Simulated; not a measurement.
Th

Input file:

```
crystal:
  lattice:
    - [-2.055, 2.055, 2.055]
    - [2.055, -2.055, 2.055]
    - [2.055, 2.055, -2.055]
  atoms:
    - { symbol: Th, position: [0.0, 0.0, 0.0] }
hamiltonian:
  xc: blyp
  pseudopotentials: { kind: paw }
kpoints:
  mp_grid: { grid: [9, 9, 9] }
scf:
  occupations: { method: gaussian, width: 0.15 }
output:
  forces: true
  stress: true
  eigenvalues: true
  xc_energy_on_converged_density: [lda, pbe, pbesol, rpbe, revpbe, r2scan]
  write_density: true
  write_potential: true
  elf: true
  volumetric_format: npy
```

Command:

```sh
dft run input.yaml --threads 2 --pin off --max-ram 5120MiB --backend cpu --events-out ev --progress --plain --runs-dir out
```

Below, planes, directions and counts refer to the conventional cell (a = 4.11 Å, b = 4.11 Å, c = 4.11 Å, α = 90.00°, β = 90.00°, γ = 90.00°).

Space group Im-3m.

The calculation used Kohn-Sham DFT of a periodic cell, BLYP, built-in PAW.

What can the converged valence pseudo-density and electron localisation function tell about the bonding?

Th–Th (3.56 Å): ρ is about 0.15 e/Å³ halfway; the ELF is about 0.15 at the midpoint: no localised pair shows between them.

Metal or insulator at this level of theory?

It has no gap at the Fermi level at this level of theory.

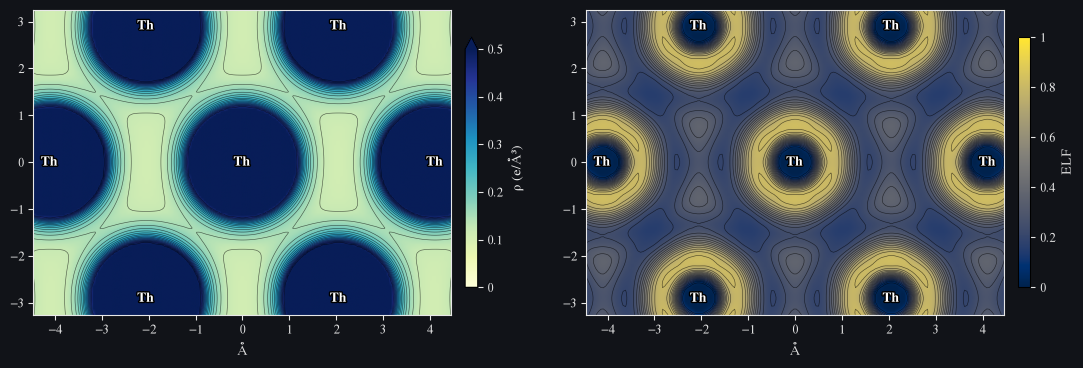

Computed valence pseudo-density and electron localisation function on the (101) plane of the conventional cell, in this order. 

In a PAW calculation such maps are meaningful between the atoms, not at the nuclei.

The run behind this needed 1 s of wall time on 2 threads of Arm Neoverse V2, with a peak memory of 0.32 GiB. The host was shared, so the time is rough. The program was a development build.
